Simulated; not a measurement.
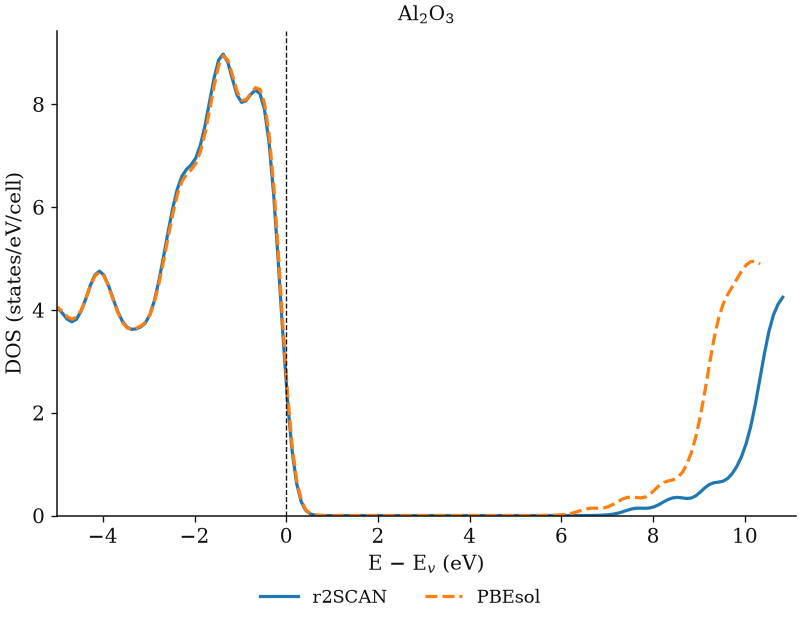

Total densities of states of corundum-type Al2O3, space group R-3c, 10 atoms in the primitive cell (a = 4.760 Å, c = 12.996 Å (hexagonal axes)), by two methods on the same cell. The DOS curves are built from the levels of the k mesh with Gaussians 0.55 eV wide, which also blur the band edges; ripples of that width can come from the mesh. Each is counted from its own valence-band top.

Question: What changes from one method to the other?

Answer: r2SCAN gives a gap of 7.11 eV and PBEsol gives a gap of 6.11 eV.

Settings. r2SCAN: built-in PAW, no spin polarisation, no spin-orbit coupling, 7×7×7 k mesh, 500 eV cutoff, Fermi-Dirac smearing of 0.05 eV. PBEsol: built-in PAW, no spin polarisation, no spin-orbit coupling, 7×7×7 k mesh, 420 eV cutoff, Fermi-Dirac smearing of 0.05 eV.

Gaps are the smallest over all k points computed. The PAW data sets were made with another functional. LDA, GGA and most meta-GGA functionals understate gaps.

Wall time of the runs with 10 atoms in the input: PBEsol band structure, 5.4 s on 4 threads of Intel Xeon at 2.7 GHz; r2SCAN band structure, 22 s on 4 threads of Intel Xeon at 2.5 GHz (Skylake/Cascade Lake). The times give a sense of scale, and aren't a controlled comparison. The hosts were shared with other jobs. The program was a development build.
